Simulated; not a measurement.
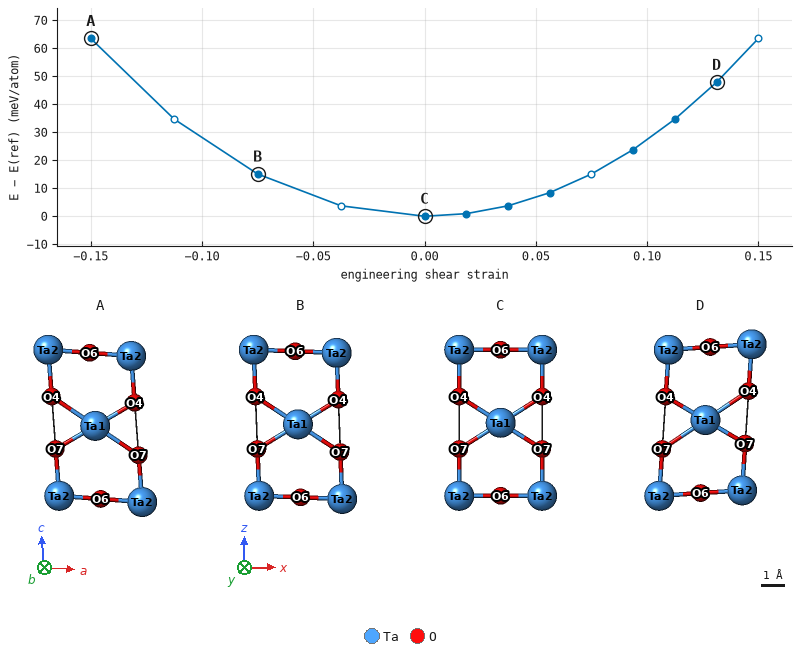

Crystalline Ta₂O₅ (Pmmm): the cell is strained in shear in the xz plane, with the atoms kept at their fractional coordinates. x, y and z are the Cartesian axes of the input. The lettered frames are marked on the plot. Hollow markers are points alike by symmetry, not computed again. A ball-and-stick model of the cell of the calculation, seen along the b axis.

Computed with DFT r2SCAN, scalar-relativistic, plane waves, PAW. Settings: plane-wave cutoff 500 eV; k-point mesh 8 × 8 × 4; occupations gaussian; smearing width 0.05 eV; no spin polarisation. Energies (free energies at the smearing named) are counted from the relaxed crystal.

**What does the scan show?**

The lowest computed point lies at the strain 0.00 (0.0 meV/atom). The end points stand at 63.5 meV/atom (−0.15) and 63.5 meV/atom (0.15). The distortion takes the space group from Pmmm to P2/m. At the strain −0.15 the cell of the drawing goes a 3.666 → 3.676 Å, c 6.456 → 6.474 Å, β 90.0° → 98.6°.

Cost: 9 of the runs behind this (r2SCAN single point; inputs of 7 atoms) needed 9.7 to 23 s of wall time each (median 14 s), on 2 threads of Intel Xeon Platinum 8488C (Sapphire Rapids) or virtual AMD Turin (Zen 5). The hosts were shared, and the program was a development build.
